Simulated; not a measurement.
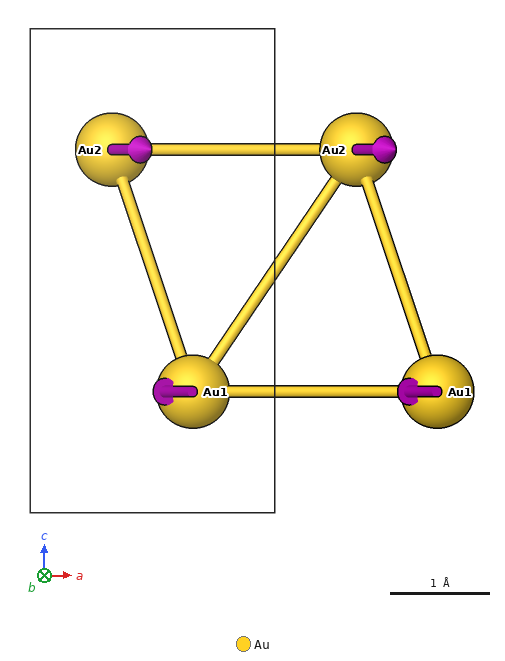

A relaxation of a crystal of Au (set up in Cmcm) (coarse preliminary run). The starting structure is drawn; purple arrows show the displacements (the part carried along by the change of the cell is left out), magnified 20 times.

A ball-and-stick model of the cell of the calculation, repeated 2 × 1 × 1 with one cell outlined, seen along the b axis.

All numbers below come from DFT LDA, scalar-relativistic, plane waves, PAW.

Input
```yaml
crystal:
  lattice:
    - [1.411309965, -2.555933025, 0.0]
    - [1.411309965, 2.555933025, 0.0]
    - [0.0, 0.0, 4.89316961]
  atoms:
    - { symbol: Au, position: [0.66532797, 0.33467203, 0.25] }
    - { symbol: Au, position: [0.33467203, 0.66532797, 0.75] }
basis:
  ecutwfc: 420
kpoints:
  mp_grid: { grid: [8, 8, 4] }
hamiltonian:
  xc: lda
scf:
  occupations: { method: gaussian, width: 0.1 }
output:
  forces: true
  stress: true
  eigenvalues: true
relax:
  adjacent_minimum: "off"
  f_tol: 0.05
  max_steps: 80
  cell: { stress_tol: 0.5 }
```

Run as
```bash
dft run input.yaml --threads 1 --pin off --max-ram 3072MiB --backend cpu --events-out ev --progress --plain --runs-dir out
```

> What did the optimiser do to the structure, and how much energy did it gain?

After 5 accepted moves (7 points after the start) the energy has fallen by 37.6 meV per atom. Largest force component: 0.016 eV/Å at the start, 0.004 eV/Å at the end. The pressure goes from −9.19 to −0.05 GPa. The line search rejected the trial step at point 1 of the run, counted from 0. At 1 point the geometry stayed and the basis and grid were re-selected for the new cell (energy shift of 0.3 meV per atom at most each time). The largest moves relative to the cell, 0.042 Å, are those of Au1 and Au2. Au1 goes along [−1 1 0]. The volume changes by −5.7 %, with a = b 2.920 → 2.931 Å (+0.4 %), c 4.893 → 4.673 Å (−4.5 %), γ 122.2° → 124.0°. Near-neighbour distances that change, for instance: Au1–Au2 2.974 → 2.847 Å, Au1–Au2 (another image) 2.954 → 2.877 Å, Au1–Au1 2.823 → 2.753 Å, Au1–Au1 (another image) 2.920 → 2.931 Å. The space group stays Cmcm (No. 63). Cost: 16 s on 1 thread of Arm Neoverse V2, with other jobs on the host, peak memory 0.32 GiB.
